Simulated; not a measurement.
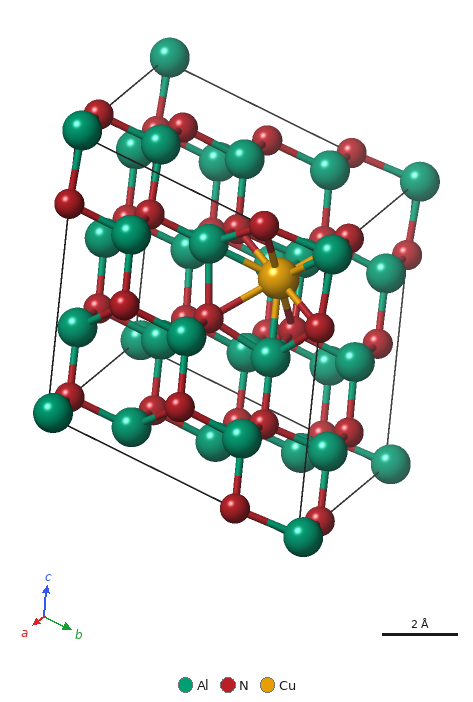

*The starting structure (ball-and-stick view of the cell of the calculation, seen slightly off an axis). An atom can appear more than once, as a periodic image.*

Near neighbours in the periodic cell (some may lie outside the picture): Al has 4 N at 1.88 to 1.90 Å; Al has 1 Cu at 2.13 Å and 4 N at 1.80 to 2.00 Å; N has 4 Al at 1.80 to 1.90 Å; N has 4 Al at 1.88 to 2.00 Å and 1 Cu at 2.21 Å; Cu has 4 Al at 2.13 Å and 6 N at 2.21 Å.

## Nudged elastic band, with input and output: Al16CuN16 (part 1 of 3)

- system: Al16CuN16 (defect cell, 33 atoms in the cell)
- method: DFT PBE, scalar-relativistic, plane waves, PAW, no spin polarisation

The structure derives from a Materials Project entry. It belongs to a series of runs on one base structure; here: climbing-image band for the jump of Cu by 3.11 A.

Output
```
Warning: neb: disabling space-group detection — the band's intermediate images generally break the endpoint symmetry, so no spatial operation reduces the k-mesh or symmetrises the density, except that a semilocal band can use its path's symmetry ahead of convergence; time reversal is kept, so that k and −k are solved as one point where they differ and the mesh holds both, and exact exchange and, on two spinor components, a DFT+U term hold to it where the run has them: on two components no moment then forms, and a state that bears one, which a typed moment (crystal.atoms[].spin; refused beside efield: under a hybrid functional) reaches, can lie lower, under hf by electronvolts; crystal.symmetry.detect: false (a key that needs symmetry detection or time reversal refuses this as the deck is read) with time_reversal: false beside it drops time reversal too
Engine: dft, x86_64-unknown-linux-gnu
Pseudopotentials: kind: paw
Pseudopotential: Al, paw, valence charge 3, recommended cutoff 420 eV (normal), Al.paw
Pseudopotential: N, paw, valence charge 5, recommended cutoff 420 eV (normal), N.paw
Pseudopotential: Cu, paw, valence charge 19, recommended cutoff 420 eV (normal), Cu.paw
Functional definition: PBE
  parameter kappa = 0.804
  parameter beta = 0.06672455060314922
  exchange = pbe_x(kappa = kappa, mu = beta*pi^2/3)
  correlation = pbe_c(beta = beta)
parallel-image band execution: 3 concurrent image workers
NEB image 0
Crystal: 33 atoms, lattice volume = 341.474 Å³
Basis set: ecut = 420 eV, 6699 PW (Γ), exchange–correlation on 108×108×108 points (8 copies of the dense FFT grid, shifted against one another)
Bands: 107, of which v1, the nominal top of the filled ones, is band 74 counted from 1 (73 counted from 0)
Symmetry: 1 space group operations
k-points: 4 of 8 (time reversal used)
Non-local potential: Al, projectors of the file, l = 0: 2, l = 1: 2, l = 2: 1
Non-local potential: N, projectors of the file, l = 0: 2, l = 1: 2, l = 2: 1
Non-local potential: Cu, projectors of the file, l = 0: 3, l = 1: 2, l = 2: 3, l = 3: 1
PAW form: soft (Blöchl's): semilocal exchange-correlation on the pseudo side does not see the compensation charge
PAW one-centre angular grid: Al, 110 points (default); XC on 64 Gauss nodes
PAW one-centre angular grid: N, 110 points (default); XC on 64 Gauss nodes
PAW one-centre angular grid: Cu, 590 points (default); XC on 64 Gauss nodes
Initial density: superposition of atomic densities (neutral atoms: chi_scale 0, normalization atom), corrected by the library's trained network
Initial wavefunctions: pseudopotential atomic-orbital guess
Functional: x = pbe(κ = 0.804, μ = 0.2195149727645171), c = pbe(β = 0.06672455060314922)
SCF iter   1: F=—  HF=-21404.373967 eV  |F-HF|=—  |Δ(HF+E_count)|=         —  Δρ=5.02e-3  dr2=9.25e-2  ethr=1.77e-3  ⟨swp⟩=6.2  Hψ=1952  notcnv=0  defer=46
preconditioner: auto → Resta (q_TF=auto, 2.371 Å⁻¹)  ε∞=4.4  [insulator: Δε(μ)=0.350 eV  Ē_g=12.775 eV  σ=0.020 eV  W_gap=0.67  n_scr=78 (ndim 8)  ℏωp=23.7 eV  f_vac=0.000  D(μ)=38.57/eV (n_scr^D=554)  ε∞_Penn≈4.4]
SCF iter   2: F=—  HF=-21404.361153 eV  |F-HF|=—  |Δ(HF+E_count)|=   1.28e-2  Δρ=2.78e-3  dr2=2.27e-2  ethr=6.29e-5  ⟨swp⟩=2.0  Hψ=824  notcnv=0  defer=96
SCF iter   3: F=—  HF=-21404.359696 eV  |F-HF|=—  |Δ(HF+E_count)|=   1.46e-3  Δρ=2.32e-3  dr2=1.34e-2  ethr=1.55e-5  ⟨swp⟩=2.0  Hψ=664  notcnv=0  defer=96
SCF iter   4: F=—  HF=-21404.357964 eV  |F-HF|=—  |Δ(HF+E_count)|=   1.73e-3  Δρ=6.71e-4  dr2=1.53e-3  ethr=9.09e-6  ⟨swp⟩=2.0  Hψ=828  notcnv=0  defer=96
SCF iter   5: F=—  HF=-21404.358107 eV  |F-HF|=—  |Δ(HF+E_count)|=   1.43e-4  Δρ=1.81e-4  dr2=9.47e-5  ethr=1.04e-6  ⟨swp⟩=2.0  Hψ=363  notcnv=0  defer=96
SCF iter   6: F=—  HF=-21404.358032 eV  |F-HF|=—  |Δ(HF+E_count)|=   7.47e-5  Δρ=6.89e-5  dr2=1.65e-5  ethr=6.44e-8  ⟨swp⟩=2.0  Hψ=546  notcnv=0  defer=96
SCF iter   7: F=—  HF=-21404.358030 eV  |F-HF|=—  |Δ(HF+E_count)|=   2.87e-6  Δρ=2.04e-5  dr2=1.09e-6  ethr=1.12e-8  ⟨swp⟩=2.0  Hψ=570  notcnv=0  defer=96
SCF iter   8: F=—  HF=-21404.358030 eV  |F-HF|=—  |Δ(HF+E_count)|=   3.20e-7  Δρ=1.01e-5  dr2=2.36e-7  ethr=7.39e-10  ⟨swp⟩=2.0  Hψ=547  notcnv=0  defer=96
SCF iter   9: F=-21404.358030 eV  HF=-21404.358030 eV  |F-HF|=1.14e-9  |Δ(HF+E_count)|=   7.68e-9  Δρ=1.36e-6  dr2=5.07e-9  ethr=6.80e-11  ⟨swp⟩=4.0  Hψ=1165  notcnv=0
SCF 1 converged in 9 iterations: F = -21404.358030 eV  dr2 = 5.07e-9
  greatest PAW one-centre occupation: 1.000 electrons in one spin orbital (limit 2), on the Cu atom at site 32 (counted from 0), in its partial waves of l = 0
NSCF: frozen V_eff on 4 k-points
NEB image 4
SCF iter   1: F=—  HF=-21404.373980 eV  |F-HF|=—  |Δ(HF+E_count)|=         —  Δρ=5.02e-3  dr2=9.25e-2  ethr=1.77e-3  ⟨swp⟩=6.2  Hψ=1952  notcnv=0  defer=46
SCF iter   2: F=—  HF=-21404.361143 eV  |F-HF|=—  |Δ(HF+E_count)|=   1.28e-2  Δρ=2.78e-3  dr2=2.27e-2  ethr=6.29e-5  ⟨swp⟩=2.0  Hψ=824  notcnv=0  defer=96
SCF iter   3: F=—  HF=-21404.359701 eV  |F-HF|=—  |Δ(HF+E_count)|=   1.44e-3  Δρ=2.32e-3  dr2=1.34e-2  ethr=1.54e-5  ⟨swp⟩=2.0  Hψ=664  notcnv=0  defer=96
SCF iter   4: F=—  HF=-21404.357952 eV  |F-HF|=—  |Δ(HF+E_count)|=   1.75e-3  Δρ=6.71e-4  dr2=1.53e-3  ethr=9.09e-6  ⟨swp⟩=2.0  Hψ=828  notcnv=0  defer=96
SCF iter   5: F=—  HF=-21404.358110 eV  |F-HF|=—  |Δ(HF+E_count)|=   1.58e-4  Δρ=1.81e-4  dr2=9.45e-5  ethr=1.04e-6  ⟨swp⟩=2.0  Hψ=363  notcnv=0  defer=96
SCF iter   6: F=—  HF=-21404.358032 eV  |F-HF|=—  |Δ(HF+E_count)|=   7.81e-5  Δρ=6.74e-5  dr2=1.58e-5  ethr=6.43e-8  ⟨swp⟩=2.0  Hψ=546  notcnv=0  defer=96
SCF iter   7: F=—  HF=-21404.358030 eV  |F-HF|=—  |Δ(HF+E_count)|=   2.75e-6  Δρ=2.04e-5  dr2=1.09e-6  ethr=1.07e-8  ⟨swp⟩=2.0  Hψ=573  notcnv=0  defer=96
SCF iter   8: F=—  HF=-21404.358030 eV  |F-HF|=—  |Δ(HF+E_count)|=   3.20e-7  Δρ=1.01e-5  dr2=2.37e-7  ethr=7.42e-10  ⟨swp⟩=2.0  Hψ=547  notcnv=0  defer=96
SCF iter   9: F=-21404.358030 eV  HF=-21404.358030 eV  |F-HF|=6.40e-10  |Δ(HF+E_count)|=   7.35e-9  Δρ=1.42e-6  dr2=5.66e-9  ethr=6.80e-11  ⟨swp⟩=4.0  Hψ=1165  notcnv=0
SCF 2 converged in 9 iterations: F = -21404.358030 eV  dr2 = 5.66e-9
[... from here on the iterations of each SCF are left out, up to the last one ...]
NSCF: frozen V_eff on 4 k-points
NEB end point (image 0): max|allowed force component| = 1.900e-2 eV/Å (the criterion of neb.relax_end_points is 1.000e-2)
NEB end point (image 4): max|allowed force component| = 1.901e-2 eV/Å (the criterion of neb.relax_end_points is 1.000e-2)
NEB image 1
preconditioner: auto → Resta (q_TF=auto, 2.371 Å⁻¹)  ε∞=4.3  [insulator: Δε(μ)=0.041 eV  Ē_g=12.986 eV  σ=0.020 eV  W_gap=0.85  n_scr=78 (ndim 8)  ℏωp=23.7 eV  f_vac=0.000  D(μ)=13.54/eV (n_scr^D=134)  ε∞_Penn≈4.3]
SCF 3 converged in 9 iterations: F = -21398.015781 eV  dr2 = 8.71e-8
NEB image 2
preconditioner: auto → Resta (q_TF=auto, 2.371 Å⁻¹)  ε∞=4.2  [insulator: Δε(μ)=0.170 eV  Ē_g=13.218 eV  σ=0.020 eV  W_gap=1.00  n_scr=78 (ndim 8)  ℏωp=23.7 eV  f_vac=0.000  D(μ)=0.00/eV (n_scr^D=0)  ε∞_Penn≈4.2]
SCF 4 converged in 10 iterations: F = -21382.302143 eV  dr2 = 3.53e-8
NEB image 3
preconditioner: auto → Resta (q_TF=auto, 2.371 Å⁻¹)  ε∞=4.3  [insulator: Δε(μ)=0.041 eV  Ē_g=12.986 eV  σ=0.020 eV  W_gap=0.85  n_scr=78 (ndim 8)  ℏωp=23.7 eV  f_vac=0.000  D(μ)=13.69/eV (n_scr^D=134)  ε∞_Penn≈4.3]
SCF 5 converged in 9 iterations: F = -21398.016184 eV  dr2 = 8.71e-8
NEB iter   1: max|band force component| = 9.565e1 eV/Å  barrier→ = 22.0559 eV  barrier← = 22.0559 eV  Δτ_max = 0.1825 Å  (46 SCF iters)
NEB image 1
Initial density: handed on by an earlier stage of this run
Initial wavefunctions: those handed on with the density
preconditioner: auto → Resta (q_TF=auto, 2.371 Å⁻¹)  ε∞=4.4  [insulator: Δε(μ)=0.053 eV  Ē_g=12.888 eV  σ=0.020 eV  W_gap=0.94  n_scr=78 (ndim 8)  ℏωp=23.7 eV  f_vac=0.000  D(μ)=6.85/eV (n_scr^D=42)  ε∞_Penn≈4.4]
SCF 6 converged in 9 iterations: F = -21402.239657 eV  dr2 = 4.51e-8
NEB image 2
preconditioner: auto → Resta (q_TF=auto, 2.371 Å⁻¹)  ε∞=4.3  [insulator: Δε(μ)=0.195 eV  Ē_g=12.963 eV  σ=0.020 eV  W_gap=1.00  n_scr=78 (ndim 8)  ℏωp=23.7 eV  f_vac=0.000  D(μ)=0.00/eV (n_scr^D=0)  ε∞_Penn≈4.3]
SCF 7 converged in 10 iterations: F = -21400.320767 eV  dr2 = 1.35e-8
NEB image 3
preconditioner: auto → Resta (q_TF=auto, 2.371 Å⁻¹)  ε∞=4.4  [insulator: Δε(μ)=0.053 eV  Ē_g=12.888 eV  σ=0.020 eV  W_gap=0.93  n_scr=78 (ndim 8)  ℏωp=23.7 eV  f_vac=0.000  D(μ)=6.93/eV (n_scr^D=42)  ε∞_Penn≈4.4]
SCF 8 converged in 9 iterations: F = -21402.238561 eV  dr2 = 4.51e-8
NEB iter   2: max|band force component| = 2.101e1 eV/Å  barrier→ = 4.0373 eV  barrier← = 4.0373 eV  Δτ_max = 0.1170 Å  (28 SCF iters)
[... from here on the SCF iterations and repeated set-up lines of each step are left out, up to the last step ...]
NEB image 1
SCF 9 converged in 9 iterations: F = -21403.930396 eV  dr2 = 2.36e-8
NEB image 2
SCF 10 converged in 9 iterations: F = -21402.804703 eV  dr2 = 1.84e-8
NEB image 3
SCF 11 converged in 9 iterations: F = -21403.928579 eV  dr2 = 2.31e-8
NEB iter   3: max|band force component| = 1.440e1 eV/Å  barrier→ = 1.5533 eV  barrier← = 1.5533 eV  Δτ_max = 0.1487 Å  (27 SCF iters)
NEB image 1
SCF 12 converged in 9 iterations: F = -21404.458191 eV  dr2 = 9.90e-9
NEB image 2
SCF 13 converged in 8 iterations: F = -21404.819806 eV  dr2 = 1.19e-8
NEB image 3
SCF 14 converged in 9 iterations: F = -21404.456043 eV  dr2 = 9.93e-9
NEB iter   4: max|band force component| = 5.636e0 eV/Å  barrier→ = 0.0000 eV  barrier← = 0.0000 eV  Δτ_max = 0.1052 Å  (26 SCF iters)
NEB image 1
SCF 15 converged in 9 iterations: F = -21404.598690 eV  dr2 = 2.95e-9
NEB image 2
SCF 16 converged in 7 iterations: F = -21405.329546 eV  dr2 = 7.67e-8
NEB image 3
SCF 17 converged in 9 iterations: F = -21404.596427 eV  dr2 = 2.96e-9
NEB iter   5: max|band force component| = 2.662e0 eV/Å  barrier→ = 0.0000 eV  barrier← = 0.0000 eV  Δτ_max = 0.1267 Å  (25 SCF iters)
NEB image 1
SCF 18 converged in 8 iterations: F = -21404.650205 eV  dr2 = 5.07e-8
NEB image 2
SCF 19 converged in 7 iterations: F = -21405.549135 eV  dr2 = 6.50e-8
NEB image 3
SCF 20 converged in 8 iterations: F = -21404.648005 eV  dr2 = 5.08e-8
NEB iter   6: max|band force component| = 8.113e-1 eV/Å  barrier→ = 0.0000 eV  barrier← = 0.0000 eV  Δτ_max = 0.1778 Å  (23 SCF iters)
NEB image 1
SCF 21 converged in 8 iterations: F = -21404.696559 eV  dr2 = 4.12e-8
NEB image 2
SCF 22 converged in 8 iterations: F = -21405.709389 eV  dr2 = 7.49e-9
NEB image 3
SCF 23 converged in 8 iterations: F = -21404.694208 eV  dr2 = 4.08e-8
NEB iter   7: max|band force component| = 8.381e-1 eV/Å  barrier→ = 0.0000 eV  barrier← = 0.0000 eV  Δτ_max = 0.0891 Å  (24 SCF iters)
NEB image 1
SCF 24 converged in 7 iterations: F = -21404.723536 eV  dr2 = 6.50e-8
NEB image 2
SCF 25 converged in 7 iterations: F = -21405.880641 eV  dr2 = 8.24e-8
NEB image 3
SCF 26 converged in 7 iterations: F = -21404.721012 eV  dr2 = 6.34e-8
NEB iter   8: max|band force component| = 1.276e0 eV/Å  barrier→ = 0.0000 eV  barrier← = 0.0000 eV  Δτ_max = 0.0448 Å  (21 SCF iters)
NEB image 1
SCF 27 converged in 6 iterations: F = -21404.732281 eV  dr2 = 7.99e-8
NEB image 2
SCF 28 converged in 7 iterations: F = -21405.962542 eV  dr2 = 1.40e-8
NEB image 3
SCF 29 converged in 6 iterations: F = -21404.729722 eV  dr2 = 8.15e-8
NEB iter   9: max|band force component| = 8.595e-1 eV/Å  barrier→ = -0.3717 eV  barrier← = -0.3717 eV  CI = image 3  Δτ_max = 0.0456 Å  (19 SCF iters)
NEB image 1
SCF 30 converged in 7 iterations: F = -21404.759591 eV  dr2 = 2.51e-8
NEB image 2
SCF 31 converged in 7 iterations: F = -21406.059822 eV  dr2 = 1.37e-8
NEB image 3
SCF 32 converged in 7 iterations: F = -21404.664475 eV  dr2 = 4.21e-8
NEB iter  10: max|band force component| = 9.572e-1 eV/Å  barrier→ = -0.3064 eV  barrier← = -0.3064 eV  CI = image 3  Δτ_max = 0.0889 Å  (21 SCF iters)
NEB image 1
SCF 33 converged in 7 iterations: F = -21404.840559 eV  dr2 = 1.00e-7
NEB image 2
SCF 34 converged in 7 iterations: F = -21406.080906 eV  dr2 = 2.73e-8
NEB image 3
SCF 35 converged in 7 iterations: F = -21404.559871 eV  dr2 = 9.67e-8
NEB iter  11: max|band force component| = 7.467e-1 eV/Å  barrier→ = -0.2018 eV  barrier← = -0.2018 eV  CI = image 3  Δτ_max = 0.1727 Å  (21 SCF iters)
NEB image 1
SCF 36 converged in 8 iterations: F = -21404.962615 eV  dr2 = 2.82e-8
NEB image 2
SCF 37 converged in 7 iterations: F = -21405.889479 eV  dr2 = 1.69e-8
NEB image 3
SCF 38 converged in 9 iterations: F = -21404.405880 eV  dr2 = 3.52e-8
NEB iter  12: max|band force component| = 5.379e-1 eV/Å  barrier→ = -0.0479 eV  barrier← = -0.0479 eV  CI = image 3  Δτ_max = 0.1727 Å  (24 SCF iters)
NEB image 1
SCF 39 converged in 7 iterations: F = -21405.009226 eV  dr2 = 3.15e-8
NEB image 2
SCF 40 converged in 7 iterations: F = -21405.751002 eV  dr2 = 4.47e-8
NEB image 3
SCF 41 converged in 9 iterations: F = -21404.304790 eV  dr2 = 1.26e-8
NEB iter  13: max|band force component| = 4.305e-1 eV/Å  barrier→ = 0.0532 eV  barrier← = 0.0532 eV  CI = image 3  Δτ_max = 0.1049 Å  (23 SCF iters)
NEB image 1
SCF 42 converged in 7 iterations: F = -21405.053326 eV  dr2 = 4.05e-8
NEB image 2
SCF 43 converged in 7 iterations: F = -21405.634494 eV  dr2 = 1.96e-8
NEB image 3
SCF 44 converged in 8 iterations: F = -21404.310628 eV  dr2 = 5.96e-8
NEB iter  14: max|band force component| = 1.981e-1 eV/Å  barrier→ = 0.0474 eV  barrier← = 0.0474 eV  CI = image 3  Δτ_max = 0.0209 Å  (22 SCF iters)
NEB image 1
SCF 45 converged in 6 iterations: F = -21405.045521 eV  dr2 = 4.03e-8
NEB image 2
SCF 46 converged in 6 iterations: F = -21405.655588 eV  dr2 = 1.44e-8
NEB image 3
SCF 47 converged in 8 iterations: F = -21404.323174 eV  dr2 = 3.89e-9
NEB iter  15: max|band force component| = 4.595e-2 eV/Å  barrier→ = 0.0349 eV  barrier← = 0.0349 eV  CI = image 3  Δτ_max = 0.0041 Å  (20 SCF iters)
NEB image 3
iter 1 solved again at ethr=6.26e-7 eV; its pass at ethr=3.10e-3 eV (dr2=9.21e-4 eV) is discarded
SCF iter   1: F=—  HF=-21404.324261 eV  |F-HF|=—  |Δ(HF+E_count)|=         —  Δρ=4.91e-4  dr2=9.67e-4  ethr=6.26e-7  ⟨swp⟩=4.2  Hψ=1408  notcnv=0
preconditioner: auto → Resta (q_TF=auto, 2.371 Å⁻¹)  ε∞=4.4  [insulator: Δε(μ)=0.335 eV  Ē_g=12.787 eV  σ=0.020 eV  W_gap=0.66  n_scr=78 (ndim 8)  ℏωp=23.7 eV  f_vac=0.000  D(μ)=38.56/eV (n_scr^D=554)  ε∞_Penn≈4.4]
SCF iter   2: F=—  HF=-21404.324054 eV  |F-HF|=—  |Δ(HF+E_count)|=   2.06e-4  Δρ=2.19e-4  dr2=1.82e-4  ethr=6.26e-7  ⟨swp⟩=2.8  Hψ=625  notcnv=0
SCF iter   3: F=—  HF=-21404.324032 eV  |F-HF|=—  |Δ(HF+E_count)|=   2.26e-5  Δρ=1.74e-4  dr2=6.75e-5  ethr=1.24e-7  ⟨swp⟩=2.2  Hψ=788  notcnv=0
SCF iter   4: F=—  HF=-21404.323952 eV  |F-HF|=—  |Δ(HF+E_count)|=   8.01e-5  Δρ=8.99e-5  dr2=1.90e-5  ethr=4.59e-8  ⟨swp⟩=2.0  Hψ=720  notcnv=0
SCF iter   5: F=—  HF=-21404.323947 eV  |F-HF|=—  |Δ(HF+E_count)|=   4.57e-6  Δρ=2.08e-5  dr2=1.40e-6  ethr=1.29e-8  ⟨swp⟩=2.0  Hψ=720  notcnv=0
SCF iter   6: F=-21404.323947 eV  HF=-21404.323947 eV  |F-HF|=1.27e-8  |Δ(HF+E_count)|=   1.45e-8  Δρ=3.87e-6  dr2=5.02e-8  ethr=6.80e-11  ⟨swp⟩=2.0  Hψ=1439  notcnv=0
SCF 48 converged in 6 iterations: F = -21404.323947 eV  dr2 = 5.02e-8
NEB image 1
NSCF: frozen V_eff on 4 k-points
NEB image 2
NSCF: frozen V_eff on 4 k-points
NEB image 3
NSCF: frozen V_eff on 4 k-points
the band table was solved once a step of the walk had ended and its energy, with any forces and stress, was formed, with the checks that follow a solve (1865 applications of the Hamiltonian). They found nothing against the state; the energy, forces and stress were not computed again (output.eigenvalues in the input reference)
NEB iter  16: max|band force component| = 4.668e-2 eV/Å  barrier→ = 0.0341 eV  barrier← = 0.0341 eV  CI = image 3  Δτ_max = 0.0000 Å  (6 SCF iters)
```

Run time: the PBE path search behind this (33 atoms in its input) needed 98 s of wall time on 4 threads of AMD EPYC 9R45 (Zen 5), with a peak memory of 1.6 GiB. Launch command: `dft run input.yaml --threads 4 --pin off --max-ram 10240MiB --backend cpu --events-out ev --progress --plain --runs-dir out`. The host was shared, and the program was a development build.
